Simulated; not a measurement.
SnO$_{2}$

The calculation's input:

```
crystal:
  lattice:
    - [5.175256, 0.0, 0.0]
    - [0.0, 5.175256, 0.0]
    - [0.0, 0.0, 5.175256]
  atoms:
    - { symbol: Sn, position: [0.0, 0.0, 0.0] }
    - { symbol: Sn, position: [0.5, 0.0, 0.5] }
    - { symbol: Sn, position: [0.5, 0.5, 0.0] }
    - { symbol: Sn, position: [0.0, 0.5, 0.5] }
    - { symbol: O, position: [0.661098, 0.838902, 0.161098] }
    - { symbol: O, position: [0.838902, 0.161098, 0.661098] }
    - { symbol: O, position: [0.161098, 0.661098, 0.838902] }
    - { symbol: O, position: [0.338902, 0.338902, 0.338902] }
    - { symbol: O, position: [0.661098, 0.661098, 0.661098] }
    - { symbol: O, position: [0.838902, 0.338902, 0.161098] }
    - { symbol: O, position: [0.161098, 0.838902, 0.338902] }
    - { symbol: O, position: [0.338902, 0.161098, 0.838902] }
hamiltonian:
  xc: lda
  pseudopotentials: { kind: paw }
kpoints:
  mp_grid: { grid: [4, 4, 4] }
scf:
  occupations: { method: fermi_dirac, width: 0.05 }
output:
  forces: true
  stress: true
  eigenvalues: true
  write_density: true
  write_potential: true
  elf: true
  volumetric_format: npy
relax:
  f_tol: 0.01
  max_steps: 40
  cell: { stress_tol: 0.05, p_target: 30.0 }
```

Run with:

```sh
dft run input.yaml --threads 4 --pin off --max-ram 11264MiB --backend cpu --events-out ev --progress --plain --runs-dir out
```

Below, planes, directions and counts refer to the conventional cell (a = 4.90 Å, b = 4.90 Å, c = 4.90 Å, α = 90.00°, β = 90.00°, γ = 90.00°).

The fields are those of the run's last geometry, not of the input's.

Space group Pa-3; a cell that goes back to a database of computed crystals (as listed there, or changed since), not necessarily the ambient phase; computed pressure about 30 GPa in this cell.

Theory: Kohn-Sham DFT of a periodic cell, LDA, built-in PAW.

Q: What can the converged valence pseudo-density and electron localisation function tell about the bonding?

A: Sn–O (2.00 Å): ρ is about 0.76 e/Å³ halfway; the ELF peaks at about 0.80 in the valence shell of O, 0.6 Å from its nucleus, and is about 0.25 at the midpoint: no shared electron pair shows on this line.

Q: Does the calculation make it a metal, or give it a gap?

A: It is gapped, with a Kohn–Sham gap of 2.3 eV on the k-point mesh (the band edges may lie off the mesh, which would make the gap smaller).

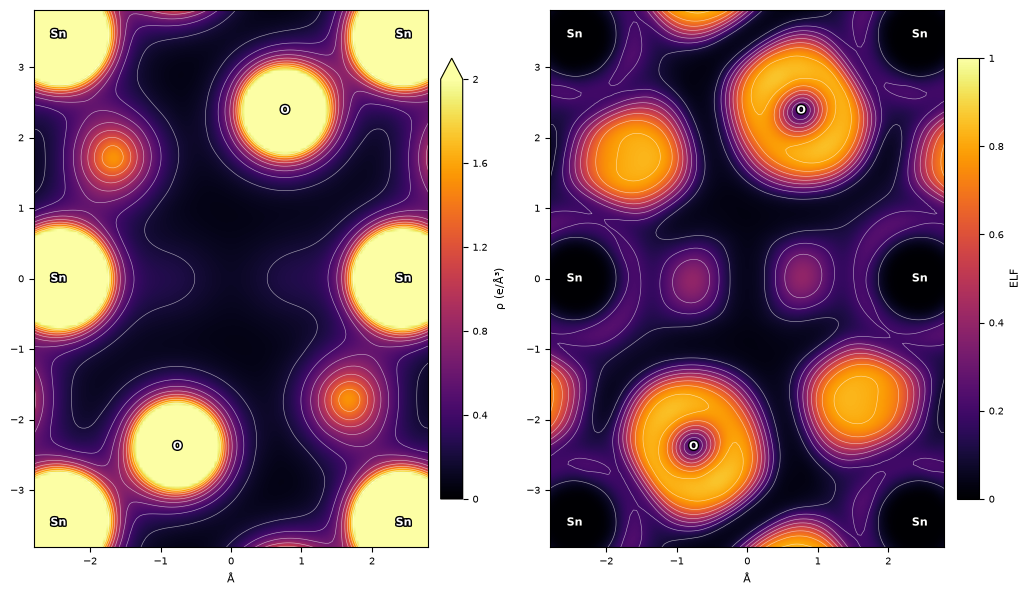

Computed valence pseudo-density and electron localisation function on the (110) plane of the conventional cell, in this order. Atoms just off the plane (O, 0.7 Å away) can leave unmarked features too.

Core electrons are frozen (PAW), and the valence fields are smoothed inside the atomic spheres.

Run time: a run of the LDA cell relaxation behind this (12 atoms in its input) took 13 s (wall time) on 4 threads of Arm Neoverse V2, with a peak memory of 0.53 GiB. The host was shared, so the time is rough. The program was a development build.
